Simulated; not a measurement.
Co: several calculations on one system

Part 1: Relaxation

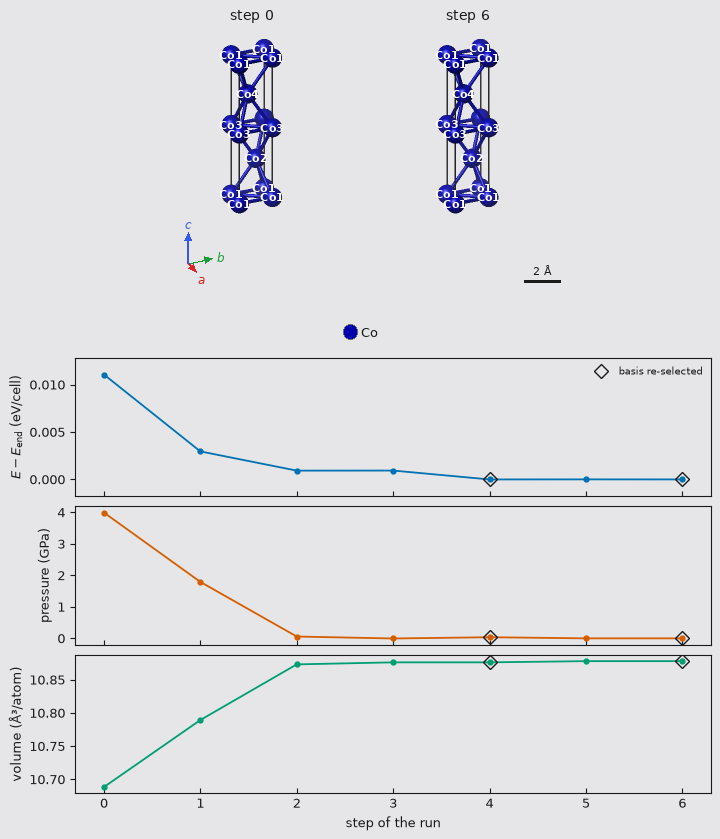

First and last geometry of a relaxation of crystalline Co (set up in P6_3/mmc), with the history of the run. Style: ball-and-stick. Shown: the cell of the calculation, slightly off an axis.

Computed with an electronic-structure code, DFT PBE, scalar-relativistic, plane waves, PAW.

Input file:
```yaml
crystal:
  lattice:
    - [2.4705617809, 0.0, 0.0]
    - [-1.2352808905, 2.1395692639, 0.0]
    - [0.0, 0.0, 8.0882338]
  atoms:
    - { symbol: Co, position: [0.0, 0.0, 0.0], spin: 1.93 }
    - { symbol: Co, position: [0.33333333, 0.66666667, 0.25], spin: 1.95 }
    - { symbol: Co, position: [0.0, 0.0, 0.5], spin: 1.93 }
    - { symbol: Co, position: [0.66666667, 0.33333333, 0.75], spin: 1.95 }
basis:
  ecutwfc: 420
kpoints:
  mp_grid: { grid: [18, 18, 6] }
hamiltonian:
  xc: pbe
scf:
  occupations: { method: gaussian, width: 0.1 }
output:
  forces: true
  stress: true
  eigenvalues: true
  populations: true
magnetization:
  spin_polarized: true
relax:
  adjacent_minimum: "off"
  f_tol: 0.005
  max_steps: 80
  cell: { stress_tol: 0.05 }
```

Run as
```bash
dft run input.yaml --threads 2 --pin off --max-ram 5120MiB --backend cpu --events-out ev --progress --plain --runs-dir out
```

> Read the history and describe the run.

It converged. The atoms keep their places relative to the cell (all moves are under 0.005 Å). The volume changes by +1.8 %, with a = b 2.471 → 2.492 Å (+0.9 %), c 8.088 → 8.093 Å (+0.1 %). Among the contacts that change: Co1–Co1 2.471 → 2.492 Å, Co1–Co2 2.475 → 2.483 Å. The space group stays P6_3/mmc (No. 194). After 4 accepted moves (6 points after the start) the energy has fallen by 11.1 meV per cell of the calculation. All forces vanish by symmetry, so only the cell relaxes. The pressure goes from 3.99 to 0.00 GPa. The SCF was repeated twice at an unchanged geometry on a basis and grid sized afresh for the cell, which shifted the energy by 0.9 meV per cell of the calculation at most. Cost: 2.3 min on 2 threads of Intel(R) Xeon(R) Platinum 8259CL CPU @ 2.50GHz (Skylake/Cascade Lake), on a shared host, peak memory 0.77 GiB.

```json
{"step": "0", "E − E(0), meV/atom": "0.00", "pressure, GPa": "3.99", "volume, Å³/atom": "10.688", "note": ""}
{"step": "1", "E − E(0), meV/atom": "-2.03", "pressure, GPa": "1.79", "volume, Å³/atom": "10.789", "note": ""}
{"step": "2", "E − E(0), meV/atom": "-2.54", "pressure, GPa": "0.06", "volume, Å³/atom": "10.873", "note": ""}
{"step": "3", "E − E(0), meV/atom": "-2.53", "pressure, GPa": "0.00", "volume, Å³/atom": "10.876", "note": ""}
{"step": "4", "E − E(0), meV/atom": "-2.77", "pressure, GPa": "0.04", "volume, Å³/atom": "10.876", "note": "same geometry, new basis"}
{"step": "5", "E − E(0), meV/atom": "-2.77", "pressure, GPa": "0.00", "volume, Å³/atom": "10.878", "note": ""}
{"step": "6", "E − E(0), meV/atom": "-2.77", "pressure, GPa": "0.00", "volume, Å³/atom": "10.878", "note": "same geometry, new basis"}
```

Part 2: Relaxation

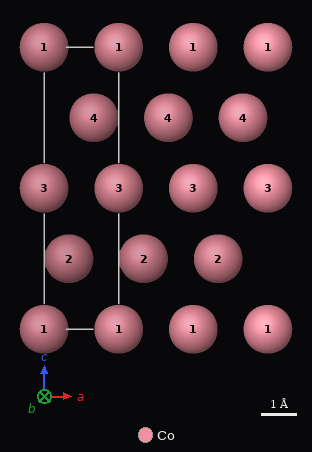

Starting structure of crystalline Co (set up in P6_3/mmc). A spheres-only model of the cell of the calculation, repeated 3 × 1 × 1 with one cell outlined, seen along the b axis.

All numbers below come from DFT PBEsol, scalar-relativistic, plane waves, PAW.

Input file:
```yaml
crystal:
  lattice:
    - [2.4705617809, 0.0, 0.0]
    - [-1.2352808905, 2.1395692639, 0.0]
    - [0.0, 0.0, 8.0882338]
  atoms:
    - { symbol: Co, position: [0.0, 0.0, 0.0], spin: 1.92 }
    - { symbol: Co, position: [0.33333333, 0.66666667, 0.25], spin: 1.94 }
    - { symbol: Co, position: [0.0, 0.0, 0.5], spin: 1.92 }
    - { symbol: Co, position: [0.66666667, 0.33333333, 0.75], spin: 1.94 }
basis:
  ecutwfc: 420
kpoints:
  mp_grid: { grid: [18, 18, 6] }
hamiltonian:
  xc: pbesol
scf:
  occupations: { method: gaussian, width: 0.1 }
output:
  forces: true
  stress: true
  eigenvalues: true
  populations: true
  write_density: true
  write_potential: true
  elf: true
  volumetric_format: npy
magnetization:
  spin_polarized: true
relax:
  adjacent_minimum: "off"
  f_tol: 0.005
  max_steps: 80
  cell: { stress_tol: 0.05 }
```

Run as
```bash
dft run input.yaml --threads 1 --pin off --max-ram 2560MiB --backend cpu --events-out ev --progress --plain --runs-dir out
```

### What does the optimiser find from here?

The energy falls by 26.3 meV per cell of the calculation in 4 accepted moves (6 points after the start). All forces vanish by symmetry, so only the cell relaxes. The pressure goes from −6.38 to 0.00 GPa. The SCF was repeated twice at an unchanged geometry on a basis and grid sized afresh for the cell, which shifted the energy by 1.3 meV per cell of the calculation at most. The atoms keep their places relative to the cell (all moves are under 0.005 Å). The drawn cell changes as follows: a = b 2.471 → 2.455 Å (−0.6 %), c 8.088 → 7.965 Å (−1.5 %); the volume changes by −2.7 %. Near-neighbour distances that change, for instance: Co1–Co2 2.475 → 2.444 Å, Co1–Co1 2.471 → 2.455 Å. The space group stays P6_3/mmc (No. 194). The run took 4.2 min on 1 thread of AMD EPYC 7R43 64-Core Processor (Zen 3), on a shared host, peak memory 0.76 GiB.

After the run, drawn alike:

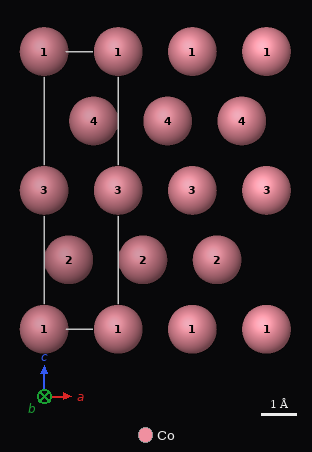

Part 3: Scan

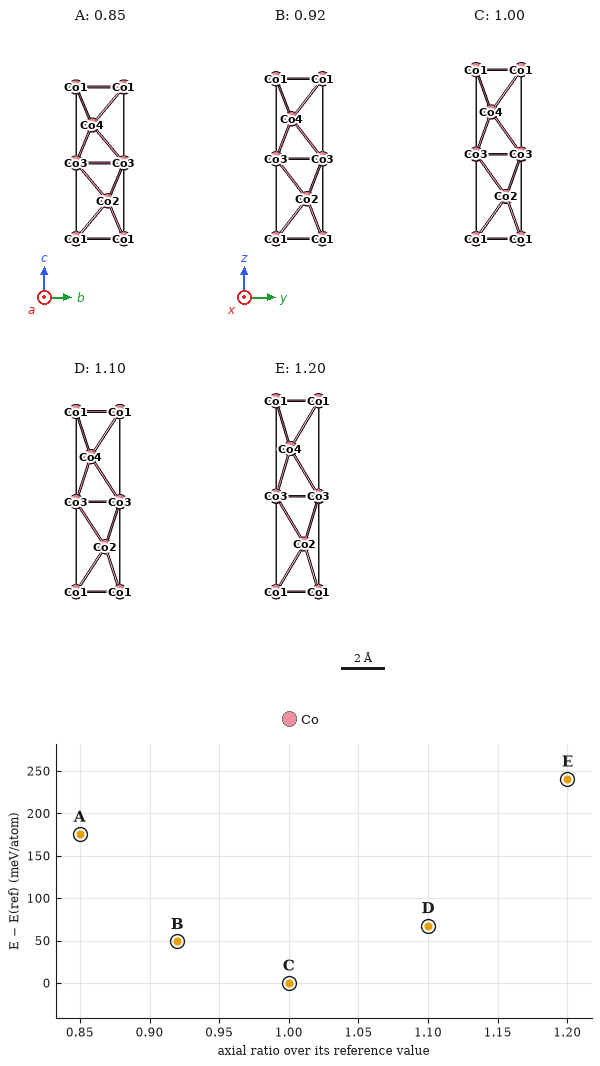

A crystal of Co (P6_3/mmc): the ratio of the cell's length along z to its lengths across, counted as 1 for the reference, is changed at fixed volume (a c/a path), with the atoms kept at their fractional coordinates. x, y and z are the Cartesian axes of the input. The lettered frames are marked on the plot. The picture is a ball-and-stick view of the cell of the calculation, repeated 1 × 1 × 1 with one cell outlined, seen along the a axis.

Method: DFT PBEsol, scalar-relativistic, plane waves, PAW. (plane-wave cutoff 420 eV; k-point mesh 24 × 24 × 8; occupations gaussian; smearing width 0.15 eV; collinear spin). Energies (free energies at the smearing named) are counted from the relaxed crystal.

Question: Read off the main features of the energy profile.

Answer: The lowest computed point lies at the relative ratio 1.00 (0.0 meV/atom). The distortion keeps the space group P6_3/mmc. At the relative ratio 1.20 the cell of the drawing goes a 2.455 → 2.310 Å, b 2.455 → 2.310 Å, c 7.965 → 8.994 Å.
